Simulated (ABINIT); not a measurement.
Electronic-structure run, with input and output: Te (part 4 of 4)

Te (3 atoms in the cell); Kohn-Sham DFT of a periodic cell, BLYP, JTH PAW PBE v2.0, no spin polarisation (ABINIT 10.8.3); cutoff 408.17 eV, 7×7×5 k-mesh, fermi-dirac of 0.05 eV. The structure derives from an entry of the Crystallography Open Database.

Geometry of the input (Å; fractional positions):
```
4.4540  0.0000  0.0000
-2.2270  3.8573  0.0000
0.0000  0.0000  5.9240
Te 0.7310  0.7310  0.0000
Te -0.0000  0.2690  0.6667
Te 0.2690  0.0000  0.3333
```

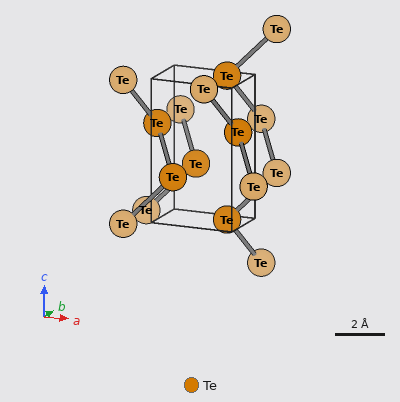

**Figure 1.** The input geometry (ball-and-stick view of the cell of the calculation, seen slightly off an axis; neighbours outside the cell are drawn fainter).

**Log, continued**
```
 cartesian coordinates (angstrom) at end:
    1      1.62793700000000     2.81966959555350     0.00000000000000
    2     -0.59906300000000     1.03760755294650     3.94933333333333
    3      1.19812600000000     0.00000000000000     1.97466666666667
 length scales=  1.889726125908  1.889726125908  1.889726125908 bohr
              =  1.000000000000  1.000000000000  1.000000000000 angstroms
 Eigenvalues (hartree) for nkpt=  55  k points:
 kpt#   1, nband= 17, wtk=  1.00000, kpt=  0.0000  0.0000  0.0000 (reduced coord)
  -0.74579   -0.62637   -0.62637   -0.35582   -0.34535   -0.34535   -0.30520   -0.30520
  -0.27543   -0.20702   -0.20702   -0.18413   -0.04708   -0.04708   -0.01064    0.00214
   0.00216
 kpt#   2, nband= 17, wtk=  1.00000, kpt=  0.0556  0.0000  0.0000 (reduced coord)
  -0.74503   -0.62660   -0.62619   -0.36303   -0.35077   -0.34690   -0.30221   -0.29729
  -0.27325   -0.21037   -0.20770   -0.18580   -0.04855   -0.04758   -0.00830    0.00176
   0.00378
 kpt#   3, nband= 17, wtk=  1.00000, kpt=  0.1111  0.0000  0.0000 (reduced coord)
  -0.74277   -0.62737   -0.62565   -0.37820   -0.36052   -0.35151   -0.29576   -0.28528
  -0.26866   -0.21674   -0.20934   -0.18889   -0.05658   -0.04781   -0.00571    0.00479
   0.01229
 kpt#   4, nband= 17, wtk=  1.00000, kpt=  0.1667  0.0000  0.0000 (reduced coord)
  -0.73909   -0.62895   -0.62479   -0.39358   -0.37102   -0.35780   -0.28958   -0.27807
  -0.27179   -0.21457   -0.21075   -0.19067   -0.07049   -0.04533   -0.00275    0.01409
   0.02754
 kpt#   5, nband= 17, wtk=  1.00000, kpt=  0.2222  0.0000  0.0000 (reduced coord)
  -0.73414   -0.63167   -0.62368   -0.40619   -0.38109   -0.36439   -0.29149   -0.28066
  -0.27486   -0.21285   -0.20553   -0.18456   -0.08556   -0.03830    0.00426    0.02919
   0.04510
 kpt#   6, nband= 17, wtk=  1.00000, kpt=  0.2778  0.0000  0.0000 (reduced coord)
  -0.72816   -0.63573   -0.62242   -0.41490   -0.38999   -0.37036   -0.30993   -0.27949
  -0.27394   -0.21330   -0.20509   -0.16608   -0.09924   -0.02597    0.01670    0.04730
   0.06430
 kpt#   7, nband= 17, wtk=  1.00000, kpt=  0.3333  0.0000  0.0000 (reduced coord)
  -0.72157   -0.64096   -0.62117   -0.41952   -0.39715   -0.37505   -0.32989   -0.27907
  -0.27385   -0.21336   -0.20696   -0.14531   -0.11043   -0.00866    0.03454    0.06652
   0.08262
 kpt#   8, nband= 17, wtk=  1.00000, kpt=  0.3889  0.0000  0.0000 (reduced coord)
  -0.71511   -0.64665   -0.62010   -0.42076   -0.40204   -0.37783   -0.34806   -0.27992
  -0.27382   -0.21322   -0.20888   -0.12731   -0.11866    0.01218    0.05704    0.08536
   0.09564
 kpt#   9, nband= 17, wtk=  1.00000, kpt=  0.4444  0.0000  0.0000 (reduced coord)
  -0.71003   -0.65140   -0.61938   -0.42031   -0.40434   -0.37777   -0.36283   -0.28090
  -0.27383   -0.21297   -0.21033   -0.12372   -0.11492    0.03299    0.08159    0.09931
   0.10291
 kpt#  10, nband= 17, wtk=  1.00000, kpt=  0.5000  0.0000  0.0000 (reduced coord)
  -0.70802   -0.65333   -0.61913   -0.41995   -0.40478   -0.37452   -0.37154   -0.28130
  -0.27385   -0.21278   -0.21094   -0.12539   -0.11050    0.04368    0.09008    0.10828
   0.11349
 kpt#  11, nband= 17, wtk=  1.00000, kpt=  0.4667  0.0667  0.0000 (reduced coord)
  -0.70754   -0.65272   -0.62035   -0.41910   -0.40517   -0.37362   -0.37071   -0.28869
  -0.28368   -0.20524   -0.20029   -0.12018   -0.11166    0.03478    0.07554    0.10776
   0.11003
 kpt#  12, nband= 17, wtk=  1.00000, kpt=  0.4333  0.1333  0.0000 (reduced coord)
  -0.70619   -0.65091   -0.62382   -0.41668   -0.40601   -0.37095   -0.36826   -0.30493
  -0.30277   -0.18823   -0.17913   -0.11506   -0.10591    0.01611    0.05084    0.10083
   0.10536
 kpt#  13, nband= 17, wtk=  1.00000, kpt=  0.4000  0.2000  0.0000 (reduced coord)
  -0.70428   -0.64805   -0.62898   -0.41310   -0.40670   -0.36663   -0.36439   -0.32317
  -0.32175   -0.16846   -0.15795   -0.12048   -0.08572   -0.00337    0.02638    0.09129
   0.10119
 kpt#  14, nband= 17, wtk=  1.00000, kpt=  0.3667  0.2667  0.0000 (reduced coord)
  -0.70241   -0.64433   -0.63486   -0.40934   -0.40694   -0.36083   -0.35967   -0.33999
  -0.33641   -0.15079   -0.14244   -0.12714   -0.06354   -0.01837    0.00402    0.08718
   0.09732
 kpt#  15, nband= 17, wtk=  1.00000, kpt=  0.3333  0.3333  0.0000 (reduced coord)
  -0.70152   -0.64009   -0.64009   -0.40722   -0.40722   -0.35586   -0.35586   -0.35093
  -0.34224   -0.14013   -0.14013   -0.13031   -0.05155   -0.01580   -0.01580    0.09190
   0.09192
 kpt#  16, nband= 17, wtk=  1.00000, kpt=  0.3000  0.3000  0.0000 (reduced coord)
  -0.70275   -0.64319   -0.63570   -0.40863   -0.40814   -0.36218   -0.35229   -0.34367
  -0.33805   -0.14854   -0.13894   -0.13237   -0.05739   -0.03286    0.01196    0.07950
   0.10465
 kpt#  17, nband= 17, wtk=  1.00000, kpt=  0.2667  0.2667  0.0000 (reduced coord)
  -0.70666   -0.64338   -0.63164   -0.41153   -0.41064   -0.36422   -0.34447   -0.33317
  -0.32977   -0.15837   -0.14557   -0.13999   -0.06578   -0.04691    0.04403    0.06851
   0.11898
 kpt#  18, nband= 17, wtk=  1.00000, kpt=  0.2333  0.2333  0.0000 (reduced coord)
  -0.71270   -0.64116   -0.62833   -0.41428   -0.41175   -0.36218   -0.33326   -0.32096
  -0.31977   -0.16816   -0.15728   -0.15140   -0.07251   -0.05756    0.04463    0.08509
   0.12032
 kpt#  19, nband= 17, wtk=  1.00000, kpt=  0.2000  0.2000  0.0000 (reduced coord)
  -0.71976   -0.63771   -0.62607   -0.41474   -0.40959   -0.35838   -0.32157   -0.30788
  -0.30718   -0.17763   -0.17242   -0.16431   -0.07594   -0.06439    0.03249    0.08282
   0.10614
 kpt#  20, nband= 17, wtk=  1.00000, kpt=  0.1667  0.1667  0.0000 (reduced coord)
  -0.72683   -0.63411   -0.62491   -0.41154   -0.40349   -0.35446   -0.31205   -0.29371
  -0.29243   -0.18988   -0.18764   -0.17597   -0.07512   -0.06704    0.02111    0.05665
   0.07891
 kpt#  21, nband= 17, wtk=  1.00000, kpt=  0.1333  0.1333  0.0000 (reduced coord)
  -0.73325   -0.63105   -0.62470   -0.40418   -0.39357   -0.35120   -0.30535   -0.27939
  -0.27866   -0.20761   -0.19887   -0.18366   -0.07004   -0.06538    0.01146    0.03197
   0.05005
 kpt#  22, nband= 17, wtk=  1.00000, kpt=  0.1000  0.1000  0.0000 (reduced coord)
  -0.73857   -0.62881   -0.62508   -0.39280   -0.38057   -0.34884   -0.30135   -0.27190
  -0.26946   -0.21962   -0.20759   -0.18762   -0.06183   -0.06000    0.00380    0.01365
   0.02571
 kpt#  23, nband= 17, wtk=  1.00000, kpt=  0.0667  0.0667  0.0000 (reduced coord)
  -0.74253   -0.62737   -0.62568   -0.37835   -0.36582   -0.34728   -0.30029   -0.28027
  -0.26855   -0.21812   -0.20952   -0.18824   -0.05329   -0.05294   -0.00233    0.00390
   0.00885
 kpt#  24, nband= 17, wtk=  1.00000, kpt=  0.0333  0.0333  0.0000 (reduced coord)
  -0.74497   -0.62661   -0.62618   -0.36341   -0.35199   -0.34620   -0.30262   -0.29624
  -0.27311   -0.21060   -0.20780   -0.18588   -0.04822   -0.04812   -0.00795    0.00201
   0.00299
 kpt#  25, nband= 17, wtk=  1.00000, kpt=  0.0000  0.0000  0.0000 (reduced coord)
  -0.74579   -0.62637   -0.62637   -0.35582   -0.34535   -0.34535   -0.30520   -0.30520
  -0.27543   -0.20702   -0.20702   -0.18413   -0.04708   -0.04708   -0.01064    0.00214
   0.00216
 kpt#  26, nband= 17, wtk=  1.00000, kpt=  0.0000  0.0000  0.0833 (reduced coord)
  -0.74488   -0.64339   -0.60913   -0.35528   -0.35287   -0.33990   -0.30440   -0.30408
  -0.27548   -0.20892   -0.20855   -0.18670   -0.05285   -0.03871   -0.00662   -0.00426
  -0.00385
 kpt#  27, nband= 17, wtk=  1.00000, kpt=  0.0000  0.0000  0.1667 (reduced coord)
  -0.74215   -0.65976   -0.59229   -0.36177   -0.35371   -0.33686   -0.30166   -0.30138
  -0.27564   -0.21360   -0.21269   -0.19355   -0.06059   -0.02480   -0.01921   -0.00090
   0.00200
 kpt#  28, nband= 17, wtk=  1.00000, kpt=  0.0000  0.0000  0.2500 (reduced coord)
  -0.73761   -0.67516   -0.57673   -0.37117   -0.35125   -0.33600   -0.29858   -0.29658
  -0.27602   -0.21933   -0.21789   -0.20272   -0.06971   -0.02998   -0.01491   -0.00481
   0.01890
 kpt#  29, nband= 17, wtk=  1.00000, kpt=  0.0000  0.0000  0.3333 (reduced coord)
  -0.73130   -0.68936   -0.56369   -0.37982   -0.34816   -0.33676   -0.29552   -0.29093
  -0.27681   -0.22419   -0.22271   -0.21219   -0.07751   -0.03688   -0.02584    0.01711
   0.04172
 kpt#  30, nband= 17, wtk=  1.00000, kpt=  0.0000  0.0000  0.4167 (reduced coord)
  -0.72325   -0.70219   -0.55479   -0.38612   -0.34477   -0.33870   -0.29322   -0.28549
  -0.27836   -0.22654   -0.22609   -0.22019   -0.08259   -0.03982   -0.03408    0.03908
   0.04511
 kpt#  31, nband= 17, wtk=  1.00000, kpt=  0.0000  0.0000  0.5000 (reduced coord)
  -0.71352   -0.71352   -0.55159   -0.38846   -0.34149   -0.34149   -0.29236   -0.28117
  -0.28117   -0.22731   -0.22527   -0.22527   -0.08433   -0.03884   -0.03884    0.04136
   0.05424
 kpt#  32, nband= 17, wtk=  1.00000, kpt=  0.0556  0.0000  0.5000 (reduced coord)
  -0.71296   -0.71281   -0.55323   -0.38875   -0.34294   -0.34210   -0.29805   -0.28751
  -0.28312   -0.22472   -0.22051   -0.21487   -0.08194   -0.04221   -0.03563    0.04314
   0.05312
 kpt#  33, nband= 17, wtk=  1.00000, kpt=  0.1111  0.0000  0.5000 (reduced coord)
  -0.71131   -0.71070   -0.55798   -0.39004   -0.34805   -0.34468   -0.31007   -0.29645
  -0.28768   -0.21800   -0.20982   -0.19452   -0.07545   -0.04835   -0.02663    0.03151
   0.04783
 kpt#  34, nband= 17, wtk=  1.00000, kpt=  0.1667  0.0000  0.5000 (reduced coord)
  -0.70870   -0.70725   -0.56534   -0.39370   -0.35834   -0.34940   -0.31621   -0.30483
  -0.29250   -0.20928   -0.19654   -0.17609   -0.06884   -0.04929   -0.01433    0.02084
   0.04230
 kpt#  35, nband= 17, wtk=  1.00000, kpt=  0.2222  0.0000  0.5000 (reduced coord)
  -0.70536   -0.70258   -0.57460   -0.40206   -0.36897   -0.35507   -0.31741   -0.31157
  -0.29494   -0.20059   -0.18302   -0.16562   -0.06796   -0.03885   -0.00396    0.01843
   0.04152
 kpt#  36, nband= 17, wtk=  1.00000, kpt=  0.2778  0.0000  0.5000 (reduced coord)
  -0.70161   -0.69691   -0.58494   -0.41503   -0.37511   -0.36089   -0.32141   -0.31449
  -0.29184   -0.19339   -0.17107   -0.16527   -0.06830   -0.02728    0.00590    0.02327
   0.05097
 kpt#  37, nband= 17, wtk=  1.00000, kpt=  0.3333  0.0000  0.5000 (reduced coord)
  -0.69787   -0.69063   -0.59544   -0.42867   -0.37798   -0.36632   -0.32638   -0.31687
  -0.28303   -0.19005   -0.17198   -0.16108   -0.06760   -0.02649    0.02454    0.03779
   0.06473
 kpt#  38, nband= 17, wtk=  1.00000, kpt=  0.3889  0.0000  0.5000 (reduced coord)
  -0.69465   -0.68442   -0.60497   -0.43993   -0.37908   -0.37098   -0.33020   -0.31918
  -0.27102   -0.19669   -0.17454   -0.15463   -0.06634   -0.03163    0.04934    0.05701
   0.08399
 kpt#  39, nband= 17, wtk=  1.00000, kpt=  0.4444  0.0000  0.5000 (reduced coord)
  -0.69246   -0.67951   -0.61200   -0.44721   -0.37893   -0.37462   -0.33255   -0.32074
  -0.25843   -0.20948   -0.17317   -0.15105   -0.06530   -0.03620    0.06865    0.07090
   0.09511
 kpt#  40, nband= 17, wtk=  1.00000, kpt=  0.5000  0.0000  0.5000 (reduced coord)
  -0.69167   -0.67756   -0.61467   -0.44973   -0.37815   -0.37656   -0.33334   -0.32128
  -0.25154   -0.21680   -0.17240   -0.14995   -0.06490   -0.03791    0.07253    0.07542
   0.12193
 kpt#  41, nband= 17, wtk=  1.00000, kpt=  0.4667  0.0667  0.5000 (reduced coord)
  -0.69103   -0.67758   -0.61490   -0.44885   -0.38481   -0.38405   -0.32327   -0.31539
  -0.25105   -0.21674   -0.17499   -0.15348   -0.06288   -0.03664    0.07641    0.07662
   0.10297
 kpt#  42, nband= 17, wtk=  1.00000, kpt=  0.4333  0.1333  0.5000 (reduced coord)
  -0.68918   -0.67769   -0.61558   -0.44624   -0.39922   -0.39657   -0.30344   -0.30309
  -0.24959   -0.21695   -0.18205   -0.16330   -0.05554   -0.03142    0.06872    0.07135
   0.08622
 kpt#  43, nband= 17, wtk=  1.00000, kpt=  0.4000  0.2000  0.5000 (reduced coord)
  -0.68640   -0.67805   -0.61668   -0.44198   -0.41208   -0.40972   -0.29094   -0.28174
  -0.24728   -0.21922   -0.19074   -0.17671   -0.04176   -0.02017    0.04875    0.05695
   0.06444
 kpt#  44, nband= 17, wtk=  1.00000, kpt=  0.3667  0.2667  0.5000 (reduced coord)
  -0.68321   -0.67892   -0.61795   -0.43636   -0.42117   -0.42065   -0.28250   -0.26080
  -0.24485   -0.22690   -0.19597   -0.18944   -0.02363   -0.00290    0.02720    0.04245
   0.05198
 kpt#  45, nband= 17, wtk=  1.00000, kpt=  0.3333  0.3333  0.5000 (reduced coord)
  -0.68053   -0.68053   -0.61862   -0.43190   -0.42564   -0.42564   -0.27957   -0.24495
  -0.24495   -0.23718   -0.19603   -0.19603   -0.01193    0.01236    0.01236    0.03611
   0.05282
 kpt#  46, nband= 17, wtk=  1.00000, kpt=  0.3000  0.3000  0.5000 (reduced coord)
  -0.68305   -0.67952   -0.61750   -0.43383   -0.42530   -0.41900   -0.28236   -0.25663
  -0.24953   -0.22580   -0.19338   -0.19243   -0.02222    0.00908    0.01322    0.02638
   0.06722
 kpt#  47, nband= 17, wtk=  1.00000, kpt=  0.2667  0.2667  0.5000 (reduced coord)
  -0.68649   -0.68106   -0.61347   -0.43325   -0.42039   -0.40969   -0.28978   -0.27152
  -0.25579   -0.21700   -0.18522   -0.18473   -0.03701   -0.00113    0.01493    0.01671
   0.09926
 kpt#  48, nband= 17, wtk=  1.00000, kpt=  0.2333  0.2333  0.5000 (reduced coord)
  -0.69069   -0.68502   -0.60643   -0.42878   -0.41145   -0.39962   -0.29940   -0.28520
  -0.26169   -0.21393   -0.17600   -0.17435   -0.04912   -0.01432    0.01161    0.02129
   0.09804
 kpt#  49, nband= 17, wtk=  1.00000, kpt=  0.2000  0.2000  0.5000 (reduced coord)
  -0.69534   -0.69047   -0.59714   -0.42097   -0.39913   -0.38929   -0.30869   -0.29687
  -0.26709   -0.21430   -0.16856   -0.16549   -0.05712   -0.02700    0.01290    0.02514
   0.07022
 kpt#  50, nband= 17, wtk=  1.00000, kpt=  0.1667  0.1667  0.5000 (reduced coord)
  -0.70006   -0.69641   -0.58665   -0.41106   -0.38431   -0.37896   -0.31580   -0.30592
  -0.27198   -0.21639   -0.16620   -0.16147   -0.06040   -0.03880    0.01423    0.02303
   0.04678
 kpt#  51, nband= 17, wtk=  1.00000, kpt=  0.1333  0.1333  0.5000 (reduced coord)
  -0.70447   -0.70204   -0.57603   -0.40121   -0.36843   -0.36834   -0.31927   -0.31141
  -0.27618   -0.21919   -0.17095   -0.16536   -0.05951   -0.05108    0.00649    0.01802
   0.03745
 kpt#  52, nband= 17, wtk=  1.00000, kpt=  0.1000  0.1000  0.5000 (reduced coord)
  -0.70824   -0.70685   -0.56631   -0.39396   -0.35757   -0.35396   -0.31771   -0.31134
  -0.27945   -0.22203   -0.18285   -0.17798   -0.06366   -0.05573   -0.00976    0.02021
   0.04014
 kpt#  53, nband= 17, wtk=  1.00000, kpt=  0.0667  0.0667  0.5000 (reduced coord)
  -0.71112   -0.71050   -0.55847   -0.39019   -0.34834   -0.34525   -0.30994   -0.30292
  -0.28159   -0.22442   -0.19970   -0.19668   -0.07447   -0.04962   -0.02515    0.03084
   0.04669
 kpt#  54, nband= 17, wtk=  1.00000, kpt=  0.0333  0.0333  0.5000 (reduced coord)
  -0.71291   -0.71276   -0.55336   -0.38878   -0.34307   -0.34215   -0.29825   -0.28911
  -0.28215   -0.22606   -0.21707   -0.21583   -0.08175   -0.04248   -0.03534    0.04310
   0.05293
 kpt#  55, nband= 17, wtk=  1.00000, kpt=  0.0000  0.0000  0.5000 (reduced coord)
  -0.71352   -0.71352   -0.55159   -0.38846   -0.34149   -0.34149   -0.29236   -0.28117
  -0.28117   -0.22731   -0.22527   -0.22527   -0.08433   -0.03884   -0.03884    0.04136
   0.05424

== END DATASET(S) ==============================================================
================================================================================

 -outvars: echo values of variables after computation  --------
            acell      1.8897261259E+00  1.8897261259E+00  1.8897261259E+00 Bohr
           etotal1    -2.4896656223E+01
            fcart1    -3.0684536967E-03 -5.3147177033E-03 -6.0131941601E-30
                      -3.0684536967E-03  5.3147177033E-03  6.0131941601E-30
                       6.1369073934E-03 -4.8472928973E-19  7.0064923216E-46
            rprim      4.4540000000E+00  0.0000000000E+00  0.0000000000E+00
                      -2.2270000000E+00  3.8572771485E+00  0.0000000000E+00
                       0.0000000000E+00  0.0000000000E+00  5.9240000000E+00
           strten1    -1.7119662306E-04 -1.7119662334E-04 -1.9109483927E-04
                       0.0000000000E+00  0.0000000000E+00  0.0000000000E+00
           xangst      1.6279370000E+00  2.8196695956E+00  0.0000000000E+00
                      -5.9906300000E-01  1.0376075529E+00  3.9493333333E+00
                       1.1981260000E+00  0.0000000000E+00  1.9746666667E+00
             xred      7.3100000000E-01  7.3100000000E-01  0.0000000000E+00
                       8.5883332893E-18  2.6900000000E-01  6.6666666667E-01
                       2.6900000000E-01  0.0000000000E+00  3.3333333333E-01
 Calculation completed.
```

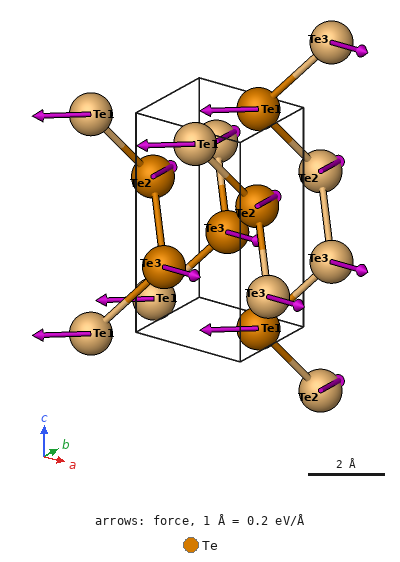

**Figure 2.** Forces on the atoms as pink arrows (ball-and-stick view of the cell of the calculation, seen slightly off an axis; neighbours outside the cell are drawn fainter; atoms are numbered from 1 in the order of the input). The largest act on all 3 Te atoms (0.32 eV/Å). The geometry is not a stationary point of this energy.

**Summary**

| quantity | value |
| --- | --- |
| outcome | converged |
| space group (tolerance 0.01 Å) | P3₁21 (152) |
| electrons treated | 18 |
| free energy | −677.4725 eV |
| Fermi energy | −6.465 eV |
| gap on the k-point mesh | 0.66 eV |
| gap on the band path | 0.21 eV |
| pressure | 5.23 GPa |
| largest force (length of the vector) | 0.316 eV/Å |

The cell is under a pressure of 5.2 GPa at this level, so it is not at its volume of zero pressure.

Hardware used: one thread of Arm Neoverse V2. The host was shared with other jobs.
